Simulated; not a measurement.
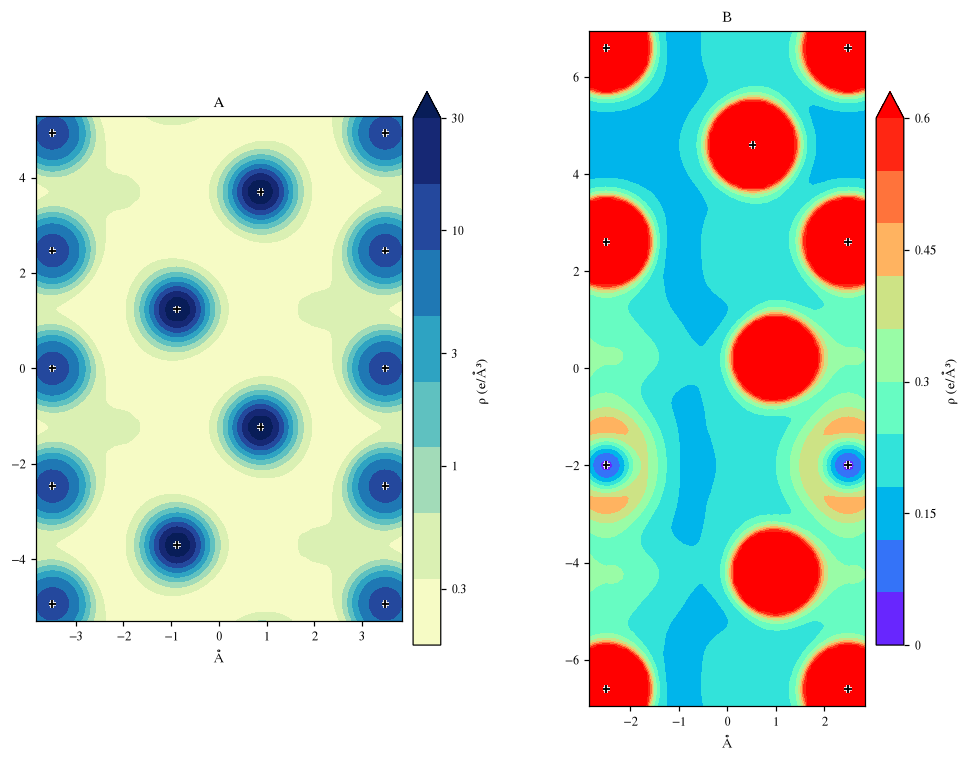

The valence pseudo-density of 2 systems, each on a plane through atoms (crosses mark nuclei in the plane).

Computed with DFT PBEsol, scalar-relativistic, plane waves, PAW.

System 1: Ti2Co, the (110) plane of the conventional cell. Space group Fd-3m; spin-polarised.

```yaml
crystal:
  lattice:
    - [6.97903, 0.00000, 0.00000]
    - [0.00000, 6.97903, 0.00000]
    - [0.00000, 0.00000, 6.97903]
  atoms:
    - { symbol: Ti, position: [0.62500, 0.12500, 0.12500] }
    - { symbol: Ti, position: [0.12500, 0.62500, 0.12500] }
    - { symbol: Ti, position: [0.12500, 0.12500, 0.62500] }
    - { symbol: Ti, position: [0.62500, 0.62500, 0.62500] }
    - { symbol: Ti, position: [0.62500, 0.37500, 0.37500] }
    - { symbol: Ti, position: [0.12500, 0.87500, 0.37500] }
    - { symbol: Ti, position: [0.12500, 0.37500, 0.87500] }
    - { symbol: Ti, position: [0.62500, 0.87500, 0.87500] }
    - { symbol: Ti, position: [0.87500, 0.37500, 0.12500] }
    - { symbol: Ti, position: [0.37500, 0.87500, 0.12500] }
    - { symbol: Ti, position: [0.37500, 0.37500, 0.62500] }
    - { symbol: Ti, position: [0.87500, 0.87500, 0.62500] }
    - { symbol: Ti, position: [0.87500, 0.12500, 0.37500] }
    - { symbol: Ti, position: [0.37500, 0.62500, 0.37500] }
    - { symbol: Ti, position: [0.37500, 0.12500, 0.87500] }
    - { symbol: Ti, position: [0.87500, 0.62500, 0.87500] }
    - { symbol: Co, position: [0.00000, 0.00000, 0.00000] }
    - { symbol: Co, position: [0.50000, 0.50000, 0.00000] }
    - { symbol: Co, position: [0.50000, 0.00000, 0.50000] }
    - { symbol: Co, position: [0.00000, 0.50000, 0.50000] }
    - { symbol: Co, position: [0.25000, 0.25000, 0.25000] }
    - { symbol: Co, position: [0.75000, 0.75000, 0.25000] }
    - { symbol: Co, position: [0.75000, 0.25000, 0.75000] }
    - { symbol: Co, position: [0.25000, 0.75000, 0.75000] }
```

System 2: Ti5Si, the (100) plane of the conventional cell. Space group R32; a cell that goes back to a database of computed crystals (as listed there, or changed since), not necessarily the ambient phase; computed without spin polarisation.

```
CELL_PARAMETERS angstrom
4.97954 0.00000 0.00000
-2.48977 4.31240 0.00000
0.00000 0.00000 13.19723
ATOMIC_POSITIONS crystal
Ti 0.00000 0.00000 0.15122
Ti 0.66667 0.33333 0.48455
Ti 0.33333 0.66667 0.81788
Ti 0.60462 0.00000 0.00000
Ti 0.27129 0.33333 0.33333
Ti 0.93796 0.66667 0.66667
Ti 0.00000 0.60462 0.00000
Ti 0.66667 0.93796 0.33333
Ti 0.33333 0.27129 0.66667
Ti 0.66667 0.33333 0.18212
Ti 0.33333 0.66667 0.51545
Ti 0.00000 0.00000 0.84878
Ti 0.39538 0.39538 0.00000
Ti 0.06204 0.72871 0.33333
Ti 0.72871 0.06204 0.66667
Si 0.33333 0.66667 0.16667
Si 0.00000 0.00000 0.50000
Si 0.66667 0.33333 0.83333
```

Question: Match each panel to its system.

Answer: Panel A is system 1, Ti2Co: the plane holds Ti and Co. Ti–Ti (2.47 Å): the density is about 0.34 e/Å³ at the midpoint. Panel B is system 2, Ti5Si: the plane holds Ti and Si. Ti–Ti (2.80 Å): ρ at the midpoint is about 0.19 e/Å³.

Cost: one of the runs behind this, the PBEsol cell relaxation (6 atoms in its input), took 1.8 min on one thread of Intel Xeon 6975P-C (Granite Rapids), with a peak memory of 0.67 GiB. Command: `dft run input.yaml --threads 1 --pin off --max-ram 2560MiB --backend cpu --events-out ev --progress --plain --runs-dir out`. The host was shared, and the program was a development build.
